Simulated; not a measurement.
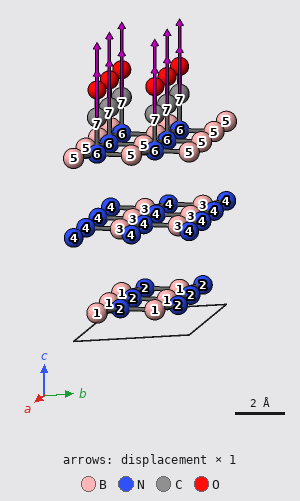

A constrained relaxation of a slab of composition B₃CN₃O (cut from the R3m phase). The starting structure is drawn; purple arrows show the displacements, at their true length.

The picture is a ball-and-stick view of the 3 × 2 repeat of the cell, outlined in the plane, without the vacuum, seen slightly off an axis.

Case: CO put at a top N site. The slab is the (0 0 1) face of BN with CO on it. 2 atoms are held fixed.

All numbers below come from DFT PBE+D3(BJ), scalar-relativistic, plane waves, PAW.

The input:
```yaml
crystal:
  lattice:
    - [2.5061138137, 0.0, 0.0]
    - [-1.2530569069, 2.1703582275, 0.0]
    - [0.0, 0.0, 26.7426876598]
  atoms:
    - { symbol: B, position: [0.6666666667, 0.3333333333, 0.3178438947] }
    - { symbol: "N", position: [0.3333333333, 0.6666666667, 0.3179530886] }
    - { symbol: B, position: [0.3333333333, 0.6666666667, 0.4422283188] }
    - { symbol: "N", position: [0.0, 0.0, 0.4422712294] }
    - { symbol: B, position: [0.0, 0.0, 0.5664786353] }
    - { symbol: "N", position: [0.6666666667, 0.3333333333, 0.5665501414] }
    - { symbol: C, position: [0.6666666667, 0.3333333333, 0.6233881085] }
    - { symbol: O, position: [0.6666666667, 0.3333333333, 0.6663905178] }
basis:
  ecutwfc: 420
kpoints:
  mp_grid: { grid: [12, 12, 1] }
hamiltonian:
  xc: pbe
  dispersion: d3bj
scf:
  occupations: { method: gaussian, width: 0.05 }
output:
  forces: true
  eigenvalues: true
  write_density: true
  write_potential: true
  elf: true
  volumetric_format: npy
relax:
  adjacent_minimum: "off"
  f_tol: 0.03
  max_steps: 70
  constraints: [{ sites: [0, 1] }]
efield:
  axis: 3
  dipole_correction: true
  ramp_width: 0.04
```

Run as
```bash
dft run input.yaml --threads 1 --pin off --max-ram 2560MiB --backend cpu --events-out ev --progress --plain --runs-dir out
```

What did the optimiser do to the structure, and how much energy did it gain?

Answer. The largest moves, 2.04 Å, are those of C7 and O8. C7 goes along the normal (+c). Largest moves by element: C 2.04 Å, O 2.02 Å, N 0.01 Å, B 0.01 Å. The cell stays as it was. Among the contacts that change: N6–C7 1.520 → 3.567 Å, B5–C7 2.100 → 3.849 Å, C7–O8 1.150 → 1.134 Å. Near contacts open: N6–C7 (1.52 → 3.57 Å). The energy falls by 4.226 eV per cell of the calculation in 15 accepted moves (16 points after the start). Largest force component left free by the constraints: 3.5 eV/Å at the start, 0.0048 eV/Å at the end. The line search rejected the trial step at point 15 of the run, counted from 0. Cost: 3.8 min on 1 thread of Arm Neoverse V1, with other jobs on the host, peak memory 0.38 GiB.

Limits of the set-up: the periodic images lie only 2.5 Å apart, so the values are limited by the cell's size.
